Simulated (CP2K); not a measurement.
**A series of single points on C**

System: C (2 atoms in the cell).
Method: Kohn-Sham DFT of a periodic cell, PBE, GTH-PBE with UZH-TZVP basis, no spin polarisation (CP2K 2026.2).

The 6 runs differ only in the geometry, by an even scaling of the cell at fixed fractional positions. The structure derives from an entry of the Crystallography Open Database.

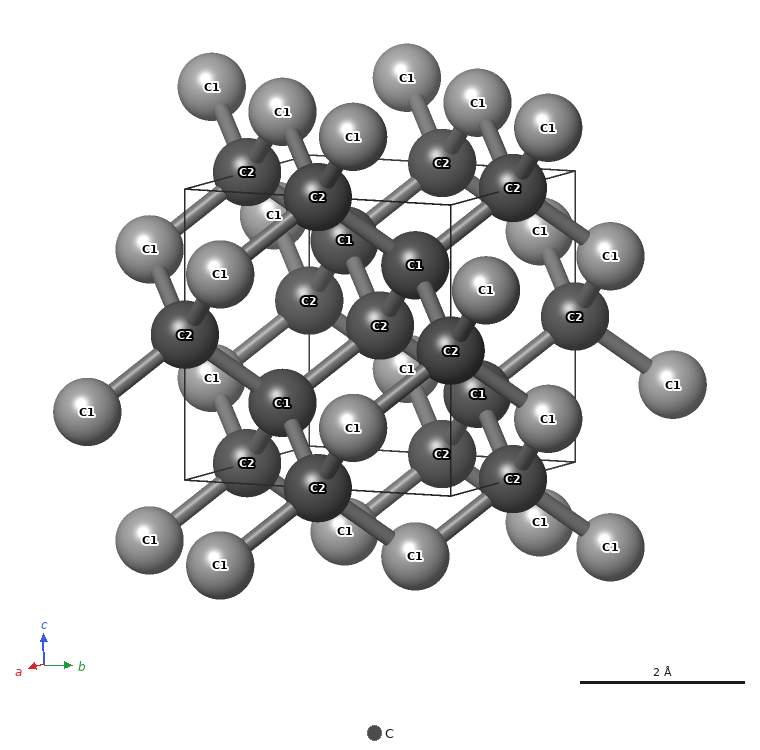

Figure 1. The structure of run 4 (ball-and-stick view of the cell 4 times as large as that of the calculation, set on its symmetry axes, seen at an oblique angle; neighbours outside the cell are drawn fainter; atoms are numbered from 1 in the order of the input).

### Input of run 4
```
&GLOBAL
  PROJECT c_eos
  RUN_TYPE ENERGY_FORCE
  PRINT_LEVEL LOW
&END GLOBAL
&FORCE_EVAL
  METHOD QS
  STRESS_TENSOR ANALYTICAL
  &DFT
    BASIS_SET_FILE_NAME BASIS_MOLOPT_UZH
    POTENTIAL_FILE_NAME POTENTIAL_UZH
    WFN_RESTART_FILE_NAME previous-RESTART.kp
    &MGRID
      CUTOFF 450
      REL_CUTOFF 60
      NGRIDS 4
    &END MGRID
    &QS
      METHOD GPW
      EPS_DEFAULT 1.0E-10
    &END QS
    &KPOINTS
      SCHEME MONKHORST-PACK 13 13 13
      GAMMA_CENTERED T
      SYMMETRY T
      SYMMETRY_BACKEND SPGLIB
    &END KPOINTS
    &SCF
      SCF_GUESS RESTART
      EPS_SCF 1.0E-6
      MAX_SCF 100
      ADDED_MOS 10
      CHOLESKY OFF
      EPS_EIGVAL 1.0E-7
      &DIAGONALIZATION ON
        ALGORITHM STANDARD
      &END DIAGONALIZATION
      &MIXING ON
        METHOD BROYDEN_MIXING
        ALPHA 0.4
        BETA 1.5
        NBUFFER 8
      &END MIXING
      &SMEAR ON
        METHOD FERMI_DIRAC
        ELECTRONIC_TEMPERATURE [K] 580.226
      &END SMEAR
    &END SCF
    &XC
      &XC_FUNCTIONAL
        &GGA_X_PBE
        &END GGA_X_PBE
        &GGA_C_PBE
        &END GGA_C_PBE
      &END XC_FUNCTIONAL
    &END XC
    &PRINT
      &KPOINTS ON
      &END KPOINTS
      &MULLIKEN ON
      &END MULLIKEN
      &MO ON
        ENERGIES T
        OCCUPATION_NUMBERS T
        &EACH
          QS_SCF 0
        &END EACH
        ADD_LAST NUMERIC
      &END MO
    &END PRINT
  &END DFT
  &SUBSYS
    &CELL
      A 2.5387689516 0.0000000000 0.0000000000
      B 1.2693844758 2.1986384064 0.0000000000
      C 1.2693844758 0.7328794688 2.0728961687
      PERIODIC XYZ
    &END CELL
    &COORD
      SCALED
      C   0.7500000000 0.7500000000 0.7500000000
      C   0.5000000000 0.5000000000 0.5000000000
    &END COORD
    &KIND C
      BASIS_SET TZVP-MOLOPT-PBE-GTH-q4
      POTENTIAL GTH-PBE-q4
    &END KIND
    &PRINT
      &ATOMIC_COORDINATES ON
      &END ATOMIC_COORDINATES
      &CELL ON
      &END CELL
      &SYMMETRY ON
      &END SYMMETRY
    &END PRINT
  &END SUBSYS
  &PRINT
    &FORCES ON
    &END FORCES
    &STRESS_TENSOR ON
    &END STRESS_TENSOR
  &END PRINT
&END FORCE_EVAL
```

Command:
```bash
OMP_NUM_THREADS=1 cp2k.psmp -i c_eos.inp -o c_eos.out
```

Lattice vectors (Å) and fractional positions of run 4:
```
   2.538769    0.000000    0.000000
   1.269384    2.198638    0.000000
   1.269384    0.732879    2.072896
C   0.750000  0.750000  0.750000
C   0.500000  0.500000  0.500000
```

Run 2 differs from it as follows:
```diff
-      A 2.5387689516 0.0000000000 0.0000000000
-      B 1.2693844758 2.1986384064 0.0000000000
-      C 1.2693844758 0.7328794688 2.0728961687
+      A 2.4879798887 0.0000000000 0.0000000000
+      B 1.2439899444 2.1546537878 0.0000000000
+      C 1.2439899444 0.7182179293 2.0314270726
```

### Results, with one run withheld

```csv
run,volume per atom (Å³),"free energy per atom, from the lowest run given (meV)",pressure (GPa),gap on the mesh (eV)
1,5.332,38.87,34.57,4.69
2,5.445,?,?,?
3,5.558,5.58,13.12,4.59
4,5.785,0.00,−4.67,4.50
5,5.899,6.08,−12.39,4.45
6,6.012,17.39,−19.43,4.41
```

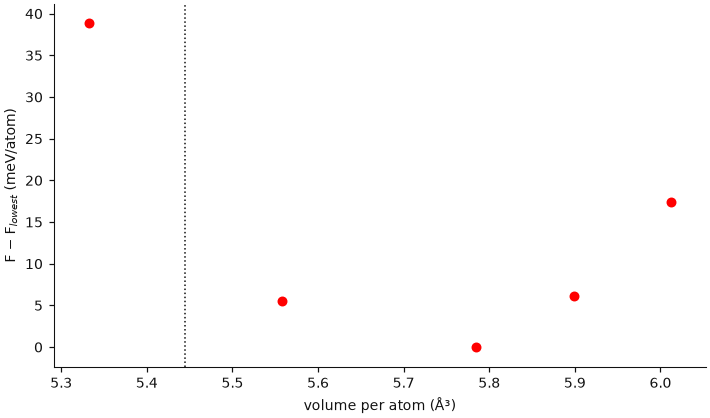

Figure 2. Free energy per atom of the runs given; the dotted line marks run 2.

Fit the runs given and predict run 2.

A cubic polynomial in V^(−2/3) (the Birch–Murnaghan form), fitted to the 5 runs given, misses them by at most 0.03 meV per atom. With x = V^(−2/3) − 0.31308 Å⁻², it reads F = −0.92655 + 164.53 x + 1.7697e+05 x² − 50306 x³ (meV per atom). At run 2 it gives 18.43 meV per atom, and the run itself gives 18.44. The slope of the fit gives a pressure −dF/dV of 23.42 GPa there, and the run prints 23.34 GPa. The two needn't agree exactly: the fit is approximate, and the printed stress carries an error of its own. The fit has its minimum at 5.721 Å³ per atom, where V d²F/dV² gives 431 GPa: the bulk modulus at this level, since symmetry fixes the shape and the positions. The gap on the mesh goes, without turning, from 4.69 eV in run 1 to 4.41 eV in run 6; run 2 has 4.64 eV. These are gaps of this functional on this mesh, which can miss the band edges; they aren't the measured gap.

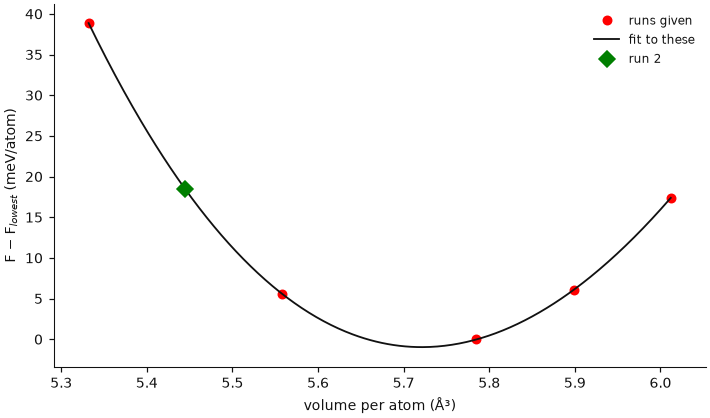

Figure 3. The fit and the withheld run.

### Some lines of the output (run 2)
```
[...]
 MO| Band gap:            0.437594 a.u.         11.907538 eV
 MO| Band gap:            0.436639 a.u.         11.881551 eV
 MO| Band gap:            0.432680 a.u.         11.773822 eV
 MO| Band gap:            0.428044 a.u.         11.647668 eV
 MO| Band gap:            0.423978 a.u.         11.537024 eV
 MO| Band gap:            0.420332 a.u.         11.437807 eV
 MO| Band gap:            0.424604 a.u.         11.554052 eV
 MO| Band gap:            0.439342 a.u.         11.955103 eV
 MO| Band gap:            0.436247 a.u.         11.870885 eV
 MO| Band gap:            0.434569 a.u.         11.825237 eV
 MO| Band gap:            0.435368 a.u.         11.846957 eV
 MO| Band gap:            0.438395 a.u.         11.929345 eV
 MO| Band gap:            0.440629 a.u.         11.990117 eV
 MO| Band gap:            0.435256 a.u.         11.843915 eV
```

Time and hardware: 6 timed runs behind this (PBE single point; inputs of 2 atoms) took 65 to 76 s of wall time each (median 72 s), on one thread of Arm Neoverse V1. The hosts were shared with other jobs, which can slow a run.
